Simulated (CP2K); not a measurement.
**Energy of TbO₂ along an even scaling of the cell**

System: TbO₂ (Fm-3m, 3 atoms in the cell).
Method: Kohn-Sham DFT of a periodic cell, LDA, GTH-PADE with UZH-DZVP basis, spin-polarised (CP2K 2026.2).

The 6 runs differ only in the geometry, by an even scaling of the cell at fixed fractional positions. The structure derives from an entry of the Crystallography Open Database.

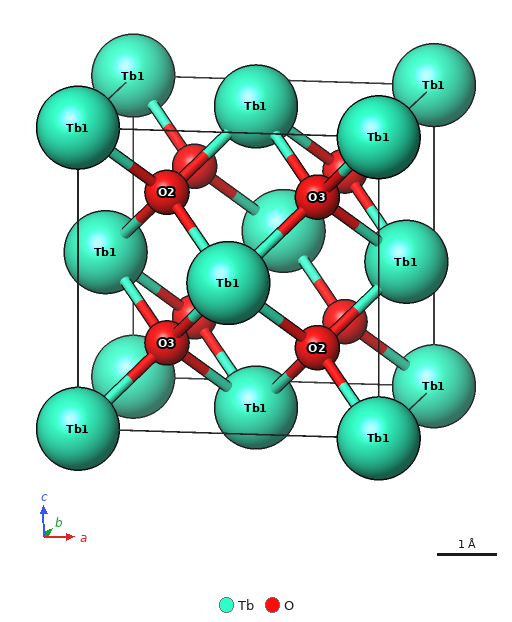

Figure 1. The structure of run 4 (ball-and-stick view of the cell 4 times as large as that of the calculation, set on its symmetry axes, seen slightly off an axis; atoms are numbered from 1 in the order of the input). An atom can appear more than once, as a periodic image.

## Input of run 4
```
&GLOBAL
  PROJECT tbo2_eos
  RUN_TYPE ENERGY_FORCE
  PRINT_LEVEL LOW
&END GLOBAL
&FORCE_EVAL
  METHOD QS
  STRESS_TENSOR ANALYTICAL
  &DFT
    BASIS_SET_FILE_NAME BASIS_MOLOPT_UCL
    BASIS_SET_FILE_NAME BASIS_MOLOPT_UZH
    POTENTIAL_FILE_NAME GTH_POTENTIALS
    UKS T
    MULTIPLICITY 8
    WFN_RESTART_FILE_NAME previous-RESTART.kp
    &MGRID
      CUTOFF 600
      REL_CUTOFF 60
      NGRIDS 5
    &END MGRID
    &QS
      METHOD GPW
      EPS_DEFAULT 1.0E-9
    &END QS
    &KPOINTS
      SCHEME MONKHORST-PACK 9 9 9
      GAMMA_CENTERED T
      SYMMETRY T
      SYMMETRY_BACKEND SPGLIB
    &END KPOINTS
    &SCF
      SCF_GUESS RESTART
      EPS_SCF 1.0E-6
      MAX_SCF 150
      ADDED_MOS 17 24
      CHOLESKY OFF
      EPS_EIGVAL 1.0E-7
      &DIAGONALIZATION ON
        ALGORITHM STANDARD
      &END DIAGONALIZATION
      &MIXING ON
        METHOD PULAY_MIXING
        ALPHA 0.4
        BETA 1.5
        NBUFFER 6
      &END MIXING
      &SMEAR ON
        METHOD FERMI_DIRAC
        ELECTRONIC_TEMPERATURE [K] 580.226
      &END SMEAR
    &END SCF
    &XC
      &XC_FUNCTIONAL
        &LDA_X
        &END LDA_X
        &LDA_C_PW
        &END LDA_C_PW
      &END XC_FUNCTIONAL
    &END XC
    &PRINT
      &KPOINTS ON
      &END KPOINTS
      &MULLIKEN ON
      &END MULLIKEN
      &MO ON
        ENERGIES T
        OCCUPATION_NUMBERS T
        &EACH
          QS_SCF 0
        &END EACH
        ADD_LAST NUMERIC
      &END MO
    &END PRINT
  &END DFT
  &SUBSYS
    &CELL
      ABC 3.7155424638 3.7155424638 3.7155424638
      ALPHA_BETA_GAMMA 60.0000000005 60.0000000000 60.0000000001
      PERIODIC XYZ
    &END CELL
    &COORD
      SCALED
      Tb  0.0000000000 0.0000000000 0.0000000000
      O   0.7500000000 0.7500000000 0.7500000000
      O   0.2500000000 0.2500000000 0.2500000000
    &END COORD
    &KIND Tb
      BASIS_SET DZVP-MOLOPT-SR-GTH-q19
      POTENTIAL GTH-PADE-q19
      MAGNETIZATION 6.0
    &END KIND
    &KIND O
      BASIS_SET DZVP-MOLOPT-PBE-GTH-q6
      POTENTIAL GTH-PADE-q6
    &END KIND
    &PRINT
      &ATOMIC_COORDINATES ON
      &END ATOMIC_COORDINATES
      &CELL ON
      &END CELL
    &END PRINT
  &END SUBSYS
  &PRINT
    &FORCES ON
    &END FORCES
    &STRESS_TENSOR ON
    &END STRESS_TENSOR
  &END PRINT
&END FORCE_EVAL
```

Command:
```bash
OMP_NUM_THREADS=4 cp2k.psmp -i tbo2_eos.inp -o tbo2_eos.out
```

Lattice vectors (Å) and fractional positions of run 4:
```
   3.715542    0.000000    0.000000
   1.857771    3.217754    0.000000
   1.857771    1.072585    3.033728
Tb  0.000000  0.000000  0.000000
O   0.750000  0.750000  0.750000
O   0.250000  0.250000  0.250000
```

Run 2 has the same physical settings and fractional positions; its lattice vectors (Å) are:
```
   3.641212    0.000000    0.000000
   1.820606    3.153382    0.000000
   1.820606    1.051127    2.973037
```

## Results, with one run withheld

```tsv
run	volume per atom (Å³)	free energy per atom, from the lowest run given (meV)	pressure (GPa)	gap on the mesh (eV)
1	11.142	1.72	6.09	1.86
2	11.379	?	?	?
3	11.616	0.00	−4.63	1.70
4	12.090	26.84	−13.19	1.54
5	12.327	49.08	−16.80	1.47
6	12.564	76.36	−20.01	1.40
```

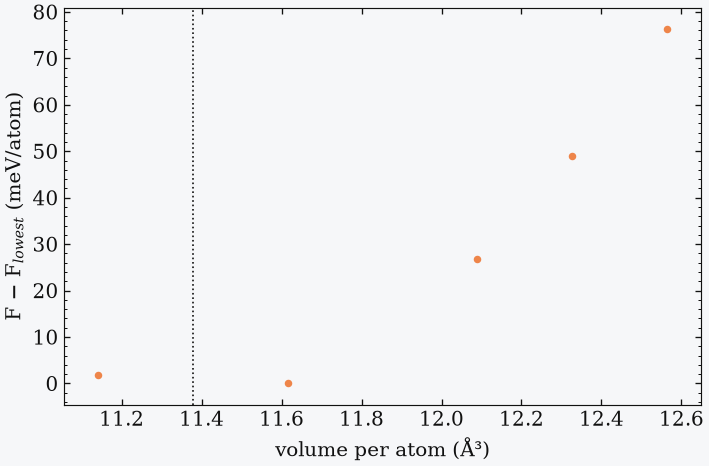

Figure 2. Free energy per atom of the runs given; the dotted line marks run 2.

Estimate the energy of run 2 from the others.

A cubic polynomial in V^(−2/3) (the Birch–Murnaghan form), fitted to the 5 runs given, misses them by under 0.01 meV per atom. With x = V^(−2/3) − 0.19154 Å⁻², it reads F = 14.925 − 6125.6 x + 5.1423e+05 x² + 7.3895e+05 x³ (meV per atom). At run 2 it gives −3.13 meV per atom, and the run itself gives −3.02. The slope of the fit gives a pressure −dF/dV of 0.48 GPa there, and the run prints 0.43 GPa. The fit has its minimum at 11.400 Å³ per atom, where V d²F/dV² gives 257 GPa: the bulk modulus at this level, since symmetry fixes the shape and the positions. The gap on the mesh goes, without turning, from 1.86 eV in run 1 to 1.40 eV in run 6; run 2 has 1.78 eV. These are gaps of this functional on this mesh, which can miss the band edges; they aren't the measured gap.

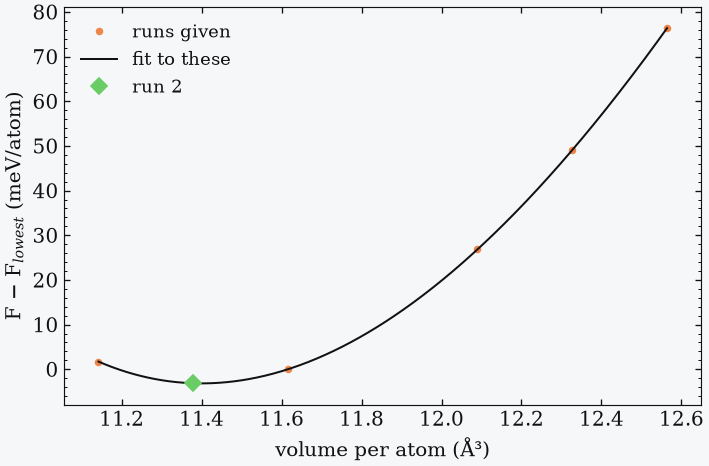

Figure 3. The fit and the withheld run.

## Some lines of the output (run 2)
```
[...]
 CELL| Volume [angstrom^3]:                                            34.136796
 CELL_REF| Volume [angstrom^3]:                                        34.136796
                        Smear method:                                FERMI_DIRAC
  Step     Update method      Time    Convergence         Total energy    Change
  Fermi energy:                                                 0.37885877074332
  Total energy:                                              -156.70576979522571
  Total energy (extrapolated to T->0):                       -156.70576979518634
 MO| E(Fermi):            0.378859 a.u.         10.309271 eV
 MO| Band gap:            0.228869 a.u.          6.227829 eV
 MO| Band gap:            0.119856 a.u.          3.261448 eV
 MO| Band gap:            0.224914 a.u.          6.120218 eV
 MO| Band gap:            0.111088 a.u.          3.022864 eV
 MO| Band gap:            0.217244 a.u.          5.911509 eV
```

Notes: Semilocal DFT without U tends to delocalise the f electrons of such compounds and to underestimate the gap.

Cost: 6 timed runs behind this (LDA single point; inputs of 3 atoms) needed 4 to 5 min of wall time each (median 4.1 min), on 4 threads of Arm Neoverse V1. The hosts were shared with other jobs, which can slow a run.
